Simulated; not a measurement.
Scan of the smearing width.
- system: Ni3Ge (Pm-3m, 4 atoms in the cell)
- method: DFT PBEsol, scalar-relativistic, plane waves, PAW; cutoff 420 eV, 12×12×12 k-mesh, no spin polarisation, cold smearing
ΔE is the free energy less its value at the smallest setting, 0.01 eV.
Dashed lines or grey bands mark the tolerance: 1 meV/atom and 0.1 GPa.
Values: 0.5 eV, 0.3 eV, 0.2 eV, 0.1 eV, 0.02 eV and 0.01 eV.

### How do the results converge (to 1 meV/atom and 0.1 GPa)?

The free energy is within 1 meV/atom of the smallest setting's value from 0.1 eV down. It is off by 31 meV/atom at 0.5 eV, 6.3 meV/atom at 0.3 eV and 2.4 meV/atom at 0.2 eV (always above it). The pressure is within 0.1 GPa of the smallest setting's value from 0.2 eV down. It is −2.57 GPa at 0.5 eV, −1.23 GPa at 0.3 eV and −1.00 GPa at 0.01 eV.

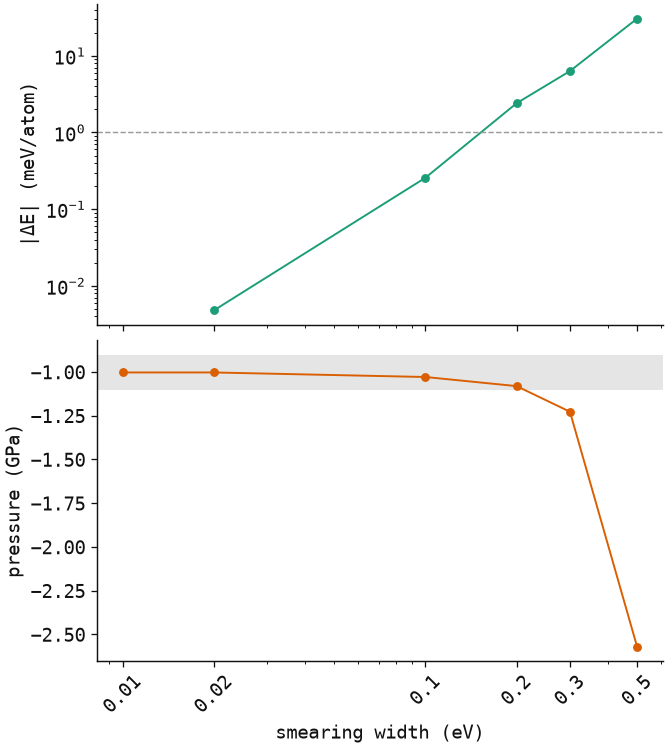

Cost: 6 timed runs behind this (PBEsol single point; inputs of 4 atoms) needed 8.4 to 13 s of wall time each (median 9.8 s), on one thread of Intel Xeon Platinum 8259CL (Skylake/Cascade Lake). The hosts were shared, and the program was a development build.
